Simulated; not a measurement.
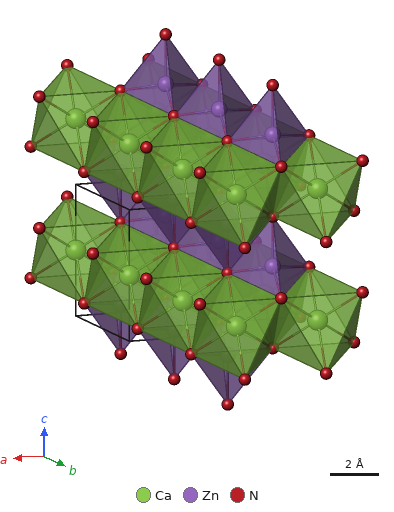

Starting structure of crystalline CaZn2N2 (set up in P-3m1). A polyhedral model of the cell of the calculation, repeated 1 × 3 × 2 with one cell outlined, seen from a free direction.

Theory: DFT PBE, scalar-relativistic, plane waves, PAW.

The input:
```yaml
crystal:
  lattice:
    - [3.4462473584, 0.0, 0.0]
    - [-1.7231236792, 2.9845377601, 0.0]
    - [0.0, 0.0, 5.99027902]
  atoms:
    - { symbol: Ca, position: [0.0, 0.0, 0.5] }
    - { symbol: Zn, position: [0.66666667, 0.33333333, 0.13795958] }
    - { symbol: Zn, position: [0.33333333, 0.66666667, 0.86204042] }
    - { symbol: "N", position: [0.66666667, 0.33333333, 0.76156028] }
    - { symbol: "N", position: [0.33333333, 0.66666667, 0.23843972] }
basis:
  ecutwfc: 420
kpoints:
  mp_grid: { grid: [12, 12, 6] }
hamiltonian:
  xc: pbe
scf:
  occupations: { method: gaussian, width: 0.02 }
output:
  forces: true
  stress: true
  eigenvalues: true
  write_density: true
  write_potential: true
  elf: true
  volumetric_format: npy
relax:
  adjacent_minimum: "off"
  f_tol: 0.005
  max_steps: 80
  cell: { stress_tol: 0.05 }
```

Command:
```bash
dft run input.yaml --threads 2 --pin off --max-ram 5120MiB --backend cpu --events-out ev --progress --plain --runs-dir out
```

Predict the outcome.

The energy falls by 3.5 meV per atom in 5 accepted moves (7 points after the start). Largest force component: 0.19 eV/Å at the start, under 0.0001 eV/Å at the end. Pressure: 3.23 GPa at the start and 0.00 GPa at the end. The SCF was repeated twice at an unchanged geometry on a basis and grid sized afresh for the cell, which shifted the energy by 0.8 meV per atom at most. The largest moves relative to the cell, 0.014 Å, are those of N4 and N5. N5 goes along +c. By element the largest moves are N 0.014 Å, Zn 0.008 Å. Ca stays in place. The volume changes by +2.4 %, with a = b 3.446 → 3.472 Å (+0.7 %), c 5.990 → 6.043 Å (+0.9 %). Some distances before and after: Zn2–N4 2.255 → 2.296 Å, Ca1–Ca1 3.446 → 3.472 Å, Ca1–Zn2 2.943 → 2.962 Å, Zn2–N5 2.079 → 2.096 Å. The space group stays P-3m1 (No. 164). The run took 46 s on 2 threads of Arm Neoverse V1, on a shared host, peak memory 0.45 GiB.

History of the run:

```tsv
step	E − E(0), meV/atom	largest force component, eV/Å	pressure, GPa	volume, Å³/atom	note
0	0.00	0.1863	3.23	12.323	
1	-2.15	0.1492	0.97	12.533	
2	-2.63	0.0089	0.01	12.606	
3	-2.71	0.0081	-0.01	12.611	
4	-2.71	0.0003	0.00	12.610	
5	-3.48	0.0005	0.07	12.610	same geometry, new basis
6	-3.46	0.0001	0.00	12.617	
7	-3.48	0.0001	0.00	12.617	same geometry, new basis
```

After the run, drawn alike:

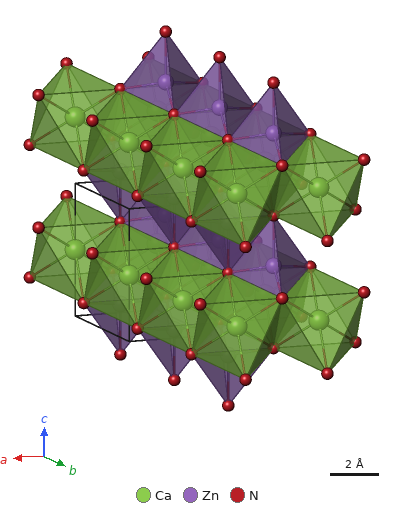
